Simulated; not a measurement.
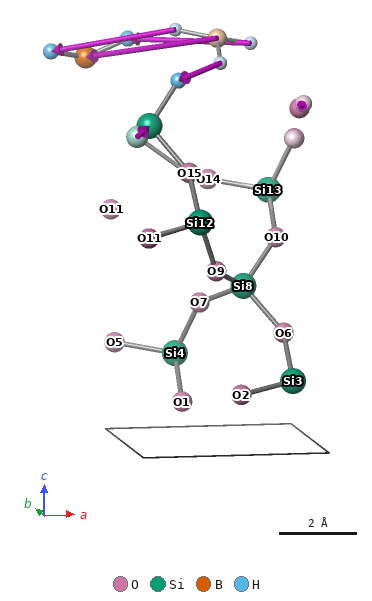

This is a constrained relaxation of a slab of composition Si$_{6}$BH$_{3}$O$_{12}$ (cut from the P3_221 phase). The starting structure is drawn faded, the final one solid; purple arrows show the displacements, at their true length.

A ball-and-stick model of the cell of the calculation, outlined in the plane, without the vacuum (origin shifted), seen slightly off an axis.

Case: 1 BH3 a cell, tilted, over a bridge O-Si site. The slab is the (1 0 0) face of SiO2 with BH3 on it. 9 atoms are held fixed.

The calculation used an electronic-structure code, DFT PBE+D3(BJ), scalar-relativistic, plane waves, PAW. Set-up: plane-wave cutoff 420 eV; k-point mesh 3 × 3 × 1; occupations gaussian; smearing width 0.05 eV; no spin polarisation; dipole correction; atoms relaxed in a fixed cell; force threshold 0.04 eV/Å; at most 100 steps.

What did the optimiser do to the structure, and how much energy did it gain?

Answer. The largest move is that of the B atom, 4.30 Å at 79° to the normal (−c side). Largest moves by element: B 4.30 Å, H 3.56 Å, Si 0.56 Å, O 0.30 Å. The lattice vectors keep their values. Near-neighbour distances that change, for instance: B–O 5.075 → 1.362 Å, B–H 1.190 → 3.418 Å, H–Si 2.922 → 1.472 Å, O–Si 1.522 → 1.656 Å. New bonds form: B–O (5.07 → 1.36 Å), H–Si (2.92 → 1.47 Å). Bonds break: B–H (1.19 → 3.42 Å). Bond angles that change, for instance: O–Si–O 127.2° → 105.3°, Si–O–Si 126.4° → 145.4°, O–Si–O 125.6° → 110.4°. The energy falls by 3.912 eV per cell of the calculation in 44 accepted moves (46 points after the start). The largest force component goes from 1.9 to 0.031 eV/Å. The line search rejected the trial steps at points 35, 42 of the run, counted from 0. Cost: 17 min on 2 threads of Arm Neoverse V1 (shared host), peak memory 1.1 GiB.

Limits of the set-up: the periodic images lie only 4.9 Å apart, so the values are limited by the cell's size.
